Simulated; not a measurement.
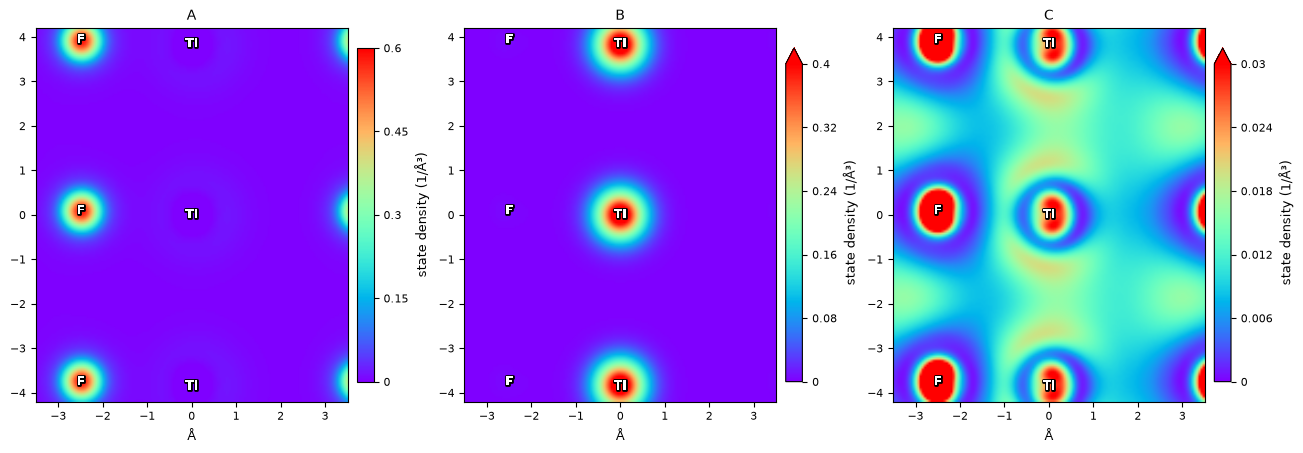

TlF: densities of the states in three energy windows, on the (011) plane of the conventional cell.

Space group Aem2; the calculation finds a residual pressure of about −2 GPa at this fixed cell. Spin-orbit coupling, left out here, splits and shifts the levels of such heavy elements, by tenths of an eV up to several eV. The cell comes from a database of computed structures, not from a measurement.

Level of theory: DFT r2SCAN, scalar-relativistic, plane waves, PAW.

Core electrons are frozen (PAW), so the fields are smoothed inside the atomic spheres.

The windows, about the valence-band maximum, are −9.29 to −8.90 eV, −4.7 to 0.0 eV and +3.5 to +4.1 eV. Which panel shows which?

Panel A: −4.7 to 0.0 eV, the whole upper valence band, mainly F 2p (70 %) and Tl 6s (20 %).
Panel B: −9.29 to −8.90 eV, a separate group of bands, mainly Tl 5d (over 95 %).
Panel C: +3.5 to +4.1 eV, the bottom of the conduction band, mainly Tl 6p (85 %).
The characters are Löwdin shares on a minimal set of atomic orbitals.

Of two timed runs behind this (inputs of 4 atoms), the shorter needed 13 s of wall time and the longer 35 s, on one thread of Intel Xeon 6975P-C (Granite Rapids). The hosts were shared, so the times are rough. The program was a development build.
